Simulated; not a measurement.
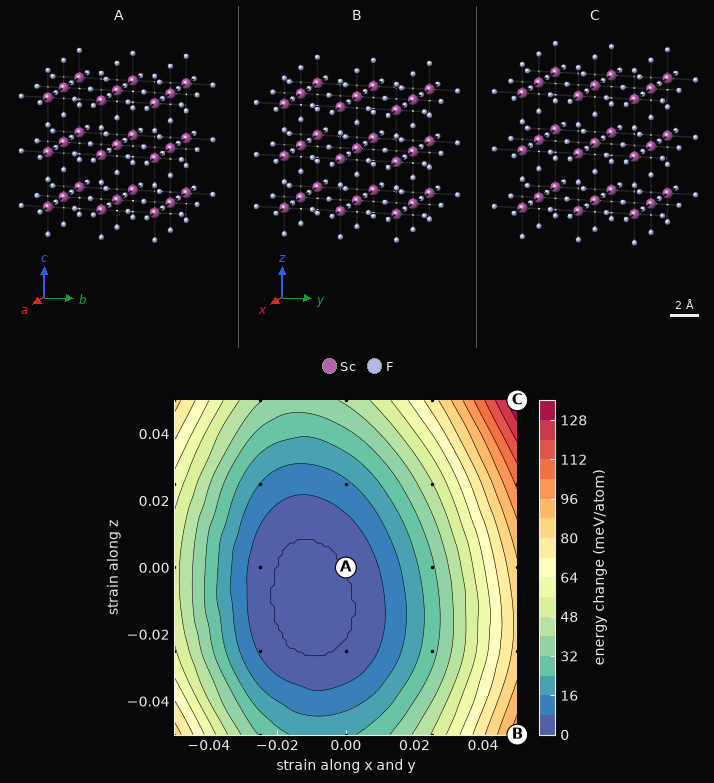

Crystalline ScF3 (Pm-3m): the cell is strained equally along x and y and separately along z, with the atoms kept at their fractional coordinates. x, y and z are the Cartesian axes of the input. The map is interpolated between the computed points (dots). The lettered frames are marked on it. Style: ball-and-stick. Shown: the cell of the calculation, repeated 2 × 2 × 2 with one cell outlined, slightly off an axis.

The calculation used DFT LDA, scalar-relativistic, plane waves, PAW. (plane-wave cutoff 420 eV; k-point mesh 6 × 6 × 6; occupations gaussian; smearing width 0.05 eV; no spin polarisation). Energies (free energies at the smearing named) are counted from the cell as listed in its source, which wasn't relaxed.

> Describe the energy landscape.

In pairs of (strain along x and y; strain along z): the lowest computed point lies at (0.000, 0.000) (0.0 meV/atom), the highest at (0.050, 0.050) (136.0 meV/atom).  Over the ranges scanned the energy rises more along the first axis, the in-plane strain. The pressure runs from −12.7 GPa at (0.050, 0.050) to 17.4 GPa at (−0.050, −0.050). The frames lie at A (0.000, 0.000): 0.0 meV/atom, B (0.050, −0.050): 100.6 meV/atom, C (0.050, 0.050): 136.0 meV/atom.

Run times: 25 of the runs behind this (LDA single point; inputs of 4 atoms) took 1.2 to 3.6 s of wall time each (median 2.6 s), on one thread of Arm Neoverse V2. Launch command: `dft run input.yaml --threads 1 --pin off --max-ram 2560MiB --backend cpu --events-out ev --progress --plain --runs-dir out`. The hosts were shared, and the program was a development build.
